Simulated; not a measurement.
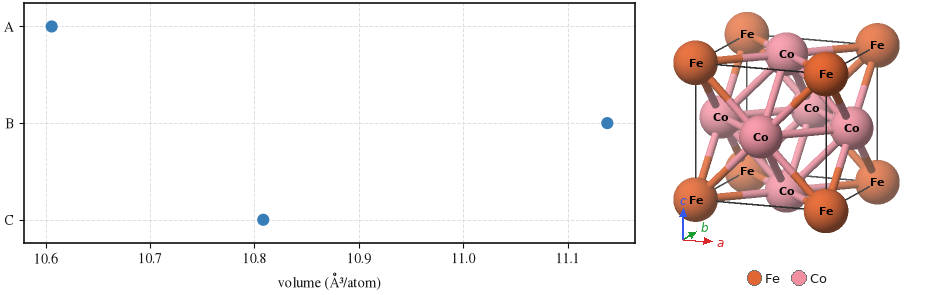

The picture above shows the volume by functional for FeCo₃, space group Pm-3m (No. 221). The labels are replaced by letters. In alphabetical order the cases are: PBE; PBE+D3(BJ); PBEsol. The conventional cell is drawn beside the plot.

Cell as given: a = 3.536 Å, b = 3.536 Å, c = 3.536 Å, α = 90.00°, β = 90.00°, γ = 90.00°; 4 atoms.

Method: volume and cell lengths of one structure relaxed by several density functionals; plane waves with PAW datasets, Γ-centred k mesh. All runs: collinear spin. The state reached is ferromagnetic.

- occupations: Gaussian
- smearing width: 0.1 eV

The space group named is that of the starting cell.

Question: Which letter stands for which functional?

Answer: A: PBEsol (10.6 Å³/atom); B: PBE (11.1 Å³/atom); C: PBE+D3(BJ) (10.8 Å³/atom).

Cost: 3 of the runs behind this (inputs of 4 atoms) took 63 s to 1.9 min of wall time each, on one thread of Intel Xeon Platinum 8488C (Sapphire Rapids). The hosts were shared, and the program was a development build.
